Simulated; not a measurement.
# Two runs on TiAl

System: TiAl (2 atoms in the cell).
Method of run 1: DFT, PBE, plane waves, PAW, no spin polarisation.

The structure derives from an entry of the Crystallography Open Database. Text and figures count atoms from 1; the logs count them from 0 in places.

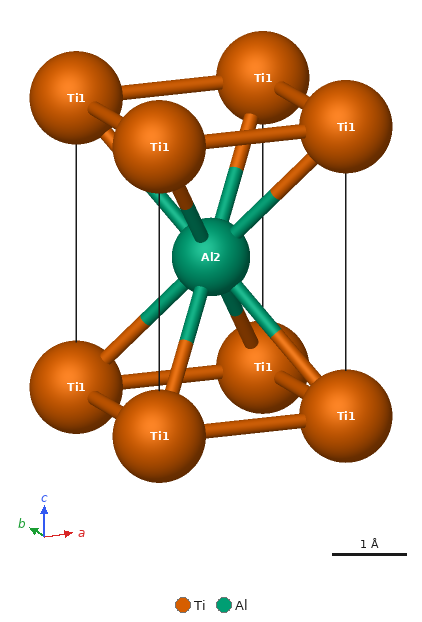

The structure as given in the input (ball-and-stick view of the cell of the calculation, seen slightly off an axis; atoms are numbered from 1 in the order of the input).

Input, run 1:
```yaml
crystal:
  lattice:
    - [2.7656495773, 0.0, 0.0]
    - [0.0, 2.8785332335, 0.0]
    - [0.0, 0.0, 4.0767651251]
  atoms:
    - { symbol: Ti, position: [0.0, 0.0, 0.0] }
    - { symbol: Al, position: [0.5, 0.5, 0.5] }
basis:
  ecutwfc: 420
kpoints:
  mp_grid: { grid: [22, 22, 16] }
hamiltonian:
  xc: pbe
scf:
  occupations: { method: gaussian, width: 0.15 }
  initial_density: { chi_scale: 0.1 }
  algorithm: density_mixing
output:
  forces: true
  eigenvalues: true
  stress: true
```

Command:
```bash
dft run input.yaml --threads 1 --pin off --max-ram 2560MiB --backend cpu --events-out ev --progress --plain --runs-dir out
```

Hardware: 1 thread of Intel Xeon (Granite Rapids), 32 GiB of memory available, shared host.

Output, shortened to warnings, some set-up lines, iterations and results (run 1):
```
Basis set: ecut = 420 eV, 641 PW (Γ), exchange–correlation on 40×40×60 points (8 copies of the dense FFT grid, shifted against one another)
Symmetry: 8 space group operations
k-points: 1296 of 7744
Initial density: superposition of atomic densities (chi_scale 0.1, normalization cell, long waves kept (reshape's long-wave potential 0.00 eV rms))
[...]
SCF iter   1: F=—  HF=-3038.177004 eV  |F-HF|=—  |Δ(HF+E_count)|=         —  Δρ=4.12e-2  dr2=5.44e-1  ethr=3.10e-3  ⟨swp⟩=4.9  Hψ=77845  notcnv=0
SCF iter   2: F=—  HF=-3038.052067 eV  |F-HF|=—  |Δ(HF+E_count)|=   1.25e-1  Δρ=2.24e-2  dr2=1.95e-1  ethr=3.10e-3  ⟨swp⟩=2.0  Hψ=31217  notcnv=0  defer=123
SCF iter   3: F=—  HF=-3037.980698 eV  |F-HF|=—  |Δ(HF+E_count)|=   7.14e-2  Δρ=3.42e-3  dr2=6.83e-3  ethr=1.30e-3  ⟨swp⟩=2.0  Hψ=25674  notcnv=0  defer=125
SCF iter   4: F=—  HF=-3037.979054 eV  |F-HF|=—  |Δ(HF+E_count)|=   1.64e-3  Δρ=9.75e-4  dr2=3.74e-4  ethr=4.55e-5  ⟨swp⟩=1.7  Hψ=23922  notcnv=0  defer=85
SCF iter   5: F=—  HF=-3037.978967 eV  |F-HF|=—  |Δ(HF+E_count)|=   8.69e-5  Δρ=1.99e-4  dr2=1.16e-5  ethr=2.50e-6  ⟨swp⟩=2.5  Hψ=20379  notcnv=0  defer=85
SCF iter   6: F=—  HF=-3037.979002 eV  |F-HF|=—  |Δ(HF+E_count)|=   3.47e-5  Δρ=5.13e-5  dr2=6.56e-7  ethr=7.72e-8  ⟨swp⟩=2.5  Hψ=22441  notcnv=0  defer=84
SCF iter   7: F=-3037.979002 eV  HF=-3037.979002 eV  |F-HF|=2.55e-9  |Δ(HF+E_count)|=   8.45e-8  Δρ=4.69e-6  dr2=3.83e-9  ethr=6.67e-10  ⟨swp⟩=5.2  Hψ=66786  notcnv=0
SCF 1 converged in 7 iterations: F = -3037.979002 eV  dr2 = 3.83e-9
SCF converged after 7 iterations
Free energy (F): -3037.979002 eV
Harris-Foulkes:  -3037.979002 eV  (|F-HF|=2.55e-9)
Internal energy: -3037.958432 eV  (E = F + TS)
E sigma→0 (E₀):  -3037.968717 eV
Entropy (-TS):   -0.020570 eV (-10.285 meV/atom)
Fermi energy:    10.991941 eV
--- Per-component energies (eV) ---
  E_band       = -164.768669
  E_kinetic    = 296.496457
  E_local      = -1078.491753  (includes V_loc(G=0)·N_el)
  E_nonlocal   = 19.131622
  E_hartree    = 462.503612
  E_xc         = -137.750026
  E_vxc        = -151.627661  (∫ρ·V_xc dr)
  E_paw        = -1515.557093  (= ΣΔE_a)
  E_vpaw       = -175.284110  (= ΣTr[D̂ρ^β])
  E_aug_tail   = 0.000124  (compensation charges beyond the density's cutoff)
  E_ewald      = -1084.291375
  E_smearing   = -0.020570  (= −TS)
  E_closure    = 0.000000  (closes the sum)
  Σ components = -3037.979002   (vs F -3037.979002, Δ=0.00e0)
--- Forces (eV/Å), atoms counted from 1 ---
  atom   1  Ti     0.00000000     0.00000000     0.00000000
  atom   2  Al     0.00000000     0.00000000     0.00000000
  max |Σ_I F_I| component: 0.00e0 eV/Å
--- Stress (GPa, compression-positive) ---
        2.951645       0.000000       0.000000
        0.000000      -2.383464       0.000000
        0.000000       0.000000      -0.072619
  P = ⅓ Tr σ = 0.1652 GPa (1.652 kbar)
```

The input of run 2 differs as follows (lines with − go, lines with + come):
```diff
-  initial_density: { chi_scale: 0.1 }
-  algorithm: density_mixing
+  write_density: true
+  write_potential: true
+  elf: true
+  volumetric_format: npy
```

Predict how the results change.

Both reach the same energy, so the change doesn't alter the result. The SCF takes 6 iterations against 7. The two runs start from different initial densities, which also moves the count.

Output, shortened to warnings, some set-up lines, iterations and results (run 2):
```
Basis set: ecut = 420 eV, 641 PW (Γ), exchange–correlation on 40×40×60 points (8 copies of the dense FFT grid, shifted against one another)
Symmetry: 8 space group operations
k-points: 1296 of 7744
Initial density: superposition of atomic densities (neutral atoms: chi_scale 0, normalization atom), corrected by the library's trained network
[...]
SCF iter   1: F=—  HF=-3037.979426 eV  |F-HF|=—  |Δ(HF+E_count)|=         —  Δρ=3.56e-3  dr2=3.19e-3  ethr=1.77e-3  ⟨swp⟩=5.0  Hψ=77460  notcnv=0
SCF iter   2: F=—  HF=-3037.979085 eV  |F-HF|=—  |Δ(HF+E_count)|=   3.41e-4  Δρ=2.06e-3  dr2=1.42e-3  ethr=2.13e-5  ⟨swp⟩=1.0  Hψ=25937  notcnv=0
SCF iter   3: F=—  HF=-3037.978966 eV  |F-HF|=—  |Δ(HF+E_count)|=   1.19e-4  Δρ=1.57e-4  dr2=5.58e-6  ethr=9.45e-6  ⟨swp⟩=1.8  Hψ=17700  notcnv=0
SCF iter   4: F=—  HF=-3037.979002 eV  |F-HF|=—  |Δ(HF+E_count)|=   3.61e-5  Δρ=5.65e-5  dr2=7.52e-7  ethr=3.72e-8  ⟨swp⟩=2.7  Hψ=24730  notcnv=0
SCF iter   5: F=-3037.979002 eV  HF=-3037.979002 eV  |F-HF|=6.93e-9  |Δ(HF+E_count)|=   1.31e-7  Δρ=1.37e-5  dr2=2.58e-8  ethr=5.01e-9  ⟨swp⟩=2.6  Hψ=24586  notcnv=0
SCF iter   6: F=-3037.979002 eV  HF=-3037.979002 eV  |F-HF|=1.18e-11  |Δ(HF+E_count)|=   1.27e-8  Δρ=2.59e-6  dr2=1.25e-9  ethr=1.72e-10  ⟨swp⟩=4.3  Hψ=72508  notcnv=0
SCF 1 converged in 6 iterations: F = -3037.979002 eV  dr2 = 1.25e-9
SCF converged after 6 iterations
Free energy (F): -3037.979002 eV
Harris-Foulkes:  -3037.979002 eV  (|F-HF|=1.18e-11)
Internal energy: -3037.958432 eV  (E = F + TS)
E sigma→0 (E₀):  -3037.968717 eV
Entropy (-TS):   -0.020570 eV (-10.285 meV/atom)
Fermi energy:    10.991939 eV
--- Per-component energies (eV) ---
  E_band       = -164.768553
  E_kinetic    = 296.496501
  E_local      = -1078.492025  (includes V_loc(G=0)·N_el)
  E_nonlocal   = 19.131558
  E_hartree    = 462.503907
  E_xc         = -137.750051
  E_vxc        = -151.627696  (∫ρ·V_xc dr)
  E_paw        = -1515.557072  (= ΣΔE_a)
  E_vpaw       = -175.284701  (= ΣTr[D̂ρ^β])
  E_aug_tail   = 0.000124  (compensation charges beyond the density's cutoff)
  E_ewald      = -1084.291375
  E_smearing   = -0.020570  (= −TS)
  E_closure    = 0.000000  (closes the sum)
  Σ components = -3037.979002   (vs F -3037.979002, Δ=0.00e0)
--- Forces (eV/Å), atoms counted from 1 ---
  atom   1  Ti    -0.00000000     0.00000000     0.00000000
  atom   2  Al     0.00000000     0.00000000     0.00000000
  max |Σ_I F_I| component: 0.00e0 eV/Å
--- Stress (GPa, compression-positive) ---
        2.951357       0.000000       0.000000
        0.000000      -2.383386       0.000000
        0.000000       0.000000      -0.072670
  P = ⅓ Tr σ = 0.1651 GPa (1.651 kbar)
```

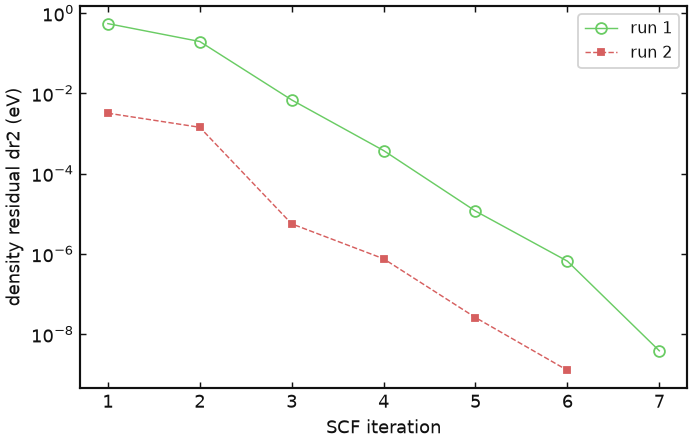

Convergence of the two runs: density residual dr2 against the SCF iteration. Run 1 takes 7 iterations in all, and run 2 takes 6.

The two runs side by side:

```csv
quantity,run 1,run 2
outcome,converged,converged
free energy per atom (eV),−1518.9895,−1518.9895
"energy per atom, smearing taken to zero (eV)",−1518.9844,−1518.9844
gap on the mesh (eV),0.00,0.00
pressure (GPa),0.17,0.17
largest force (eV/Å),0.000,0.000
SCF iterations,7,6
irreducible k-points,1296,1296
plane waves at Γ,641,641
wall time (shared host),17 s,17 s
```
